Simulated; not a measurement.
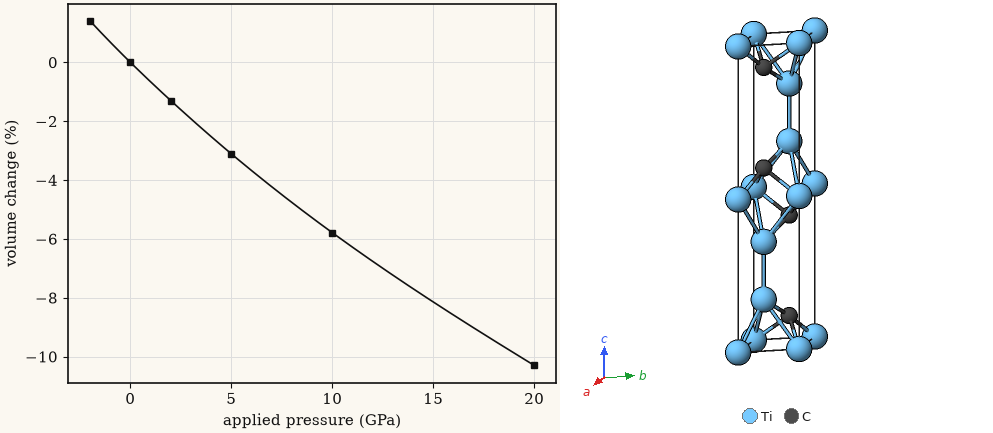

The picture above shows the volume change against applied pressure for Ti₃C₂, space group P6_3/mmc (No. 194). The conventional cell is drawn beside the plot.

Structure:
```xyz
10
Lattice="3.0640 0.0000 0.0000 -1.5320 2.6535 0.0000 0.0000 0.0000 15.1185" Properties=species:S:1:pos:R:3 pbc="T T T"
Ti    0.0000    1.7690   12.7630
Ti    1.5320    0.8845    5.2038
Ti    1.5320    0.8845    2.3555
Ti    0.0000    1.7690    9.9147
Ti    0.0000    0.0000    0.0000
Ti    0.0000    0.0000    7.5592
C     1.5320    0.8845   13.8213
C     0.0000    1.7690    6.2621
C     1.5320    0.8845    8.8564
C     0.0000    1.7690    1.2972
```

Method: volume, enthalpy and cell of a crystal along a series of hydrostatic pressures at zero temperature, keeping its symmetry; changes are against the given cell; the k mesh follows the cell and the gap; plane waves with PAW datasets, Γ-centred k mesh; energies extrapolated to zero smearing. Level: r2SCAN, no spin polarisation.

```tsv
setting	value
wave cutoff	500 eV
occupations	Gaussian
k mesh at zero pressure	12×12×4
smearing width at zero pressure	0.1 eV
```

From this curve and the settings, what does the calculation give for the change of a, change of c and enthalpy change at the same points?

The change of a falls from 0.40 % at applied pressure −2 GPa to −3.20 % at 20 GPa. The change of c falls from 0.59 % at applied pressure −2 GPa to −4.27 % at 20 GPa. The enthalpy change rises from −0.15 eV/atom at applied pressure −2 GPa to 1.45 eV/atom at 20 GPa.

| applied pressure (GPa) | change of a (%) | change of c (%) | enthalpy change (eV/atom) |
| --- | --- | --- | --- |
| −2 | 0.40 | 0.59 | −0.15 |
| 0 | 0.00 | 0.00 | 0.00 |
| 2 | −0.39 | −0.53 | 0.15 |
| 5 | −0.91 | −1.31 | 0.38 |
| 10 | −1.74 | −2.42 | 0.74 |
| 20 | −3.20 | −4.27 | 1.45 |

Cost: 6 timed runs behind this (inputs of 10 atoms) needed 3.4 to 4.6 min of wall time each (median 4 min), on 2 threads of AMD EPYC (Zen 3). Among them: r2SCAN cell relaxation, 3.9 min. Launch command: `dft run input.yaml --threads 2 --pin off --max-ram 5120MiB --backend cpu --events-out ev --progress --plain --runs-dir out`. The hosts were shared, and the program was a development build.
